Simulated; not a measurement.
System: Fe₇Co, space group Im-3m (No. 229).

The given structure:
```
CELL_PARAMETERS angstrom
-2.79477 2.79477 2.79477
2.79477 -2.79477 2.79477
2.79477 2.79477 -2.79477
ATOMIC_POSITIONS crystal
Fe 0.00000 0.50000 0.50000
Fe 0.50000 0.50000 0.00000
Fe 0.50000 0.00000 0.50000
Fe 0.00000 0.00000 0.50000
Fe 0.00000 0.50000 0.00000
Fe 0.50000 0.00000 0.00000
Fe 0.50000 0.50000 0.50000
Co 0.00000 0.00000 0.00000
```

Computed with an electronic-structure code: all atoms of one element of a crystal moved along a line, all else fixed, by plane-wave density functional theory with PAW datasets, free energies less that of the undisturbed cell; scalar-relativistic. Level: PBEsol, collinear spin.

```csv
setting,value
wave cutoff,420 eV
k mesh,10×10×10
occupations,Gaussian
smearing width,0.15 eV
k shift,"(0, 0, 0) (mesh steps)"
start,relaxed
moved element,Co
direction,"(-1, 0, 0) (Cartesian unit vector)"
```

Predict the energy change against displacement. The displacement takes the values −0.300, −0.150, 0.000, 0.075, 0.225 Å.

The energy rises on both sides of the starting structure, which is therefore the lowest of these points. The energy change is 0.5405 eV/cell at displacement −0.300 Å and 0.3032 eV/cell at 0.225 Å; the lowest computed point is at displacement 0.000 Å (0.0000 eV/cell).

```csv
displacement (Å),energy change (eV/cell)
-0.300,0.5405
-0.150,0.1342
0.000,0.0000
0.075,0.0335
0.225,0.3032
```

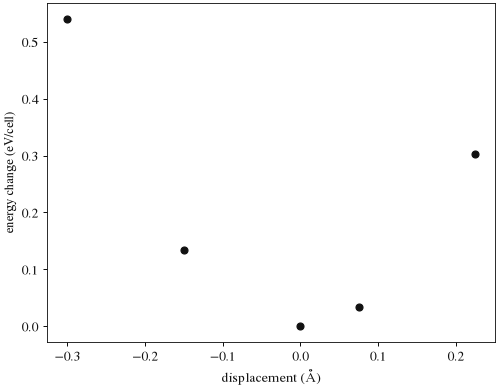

Caveats: state may not be the lowest.

Run times: 5 of the runs behind this (PBEsol single point; inputs of 8 atoms) took 27 to 90 s of wall time each (median 86 s), on 2 threads of Intel Xeon 6975P-C (Granite Rapids). Launch command: `dft run input.yaml --threads 2 --pin off --max-ram 5120MiB --backend cpu --events-out ev --progress --plain --runs-dir out`. The hosts were shared, and the program was a development build.
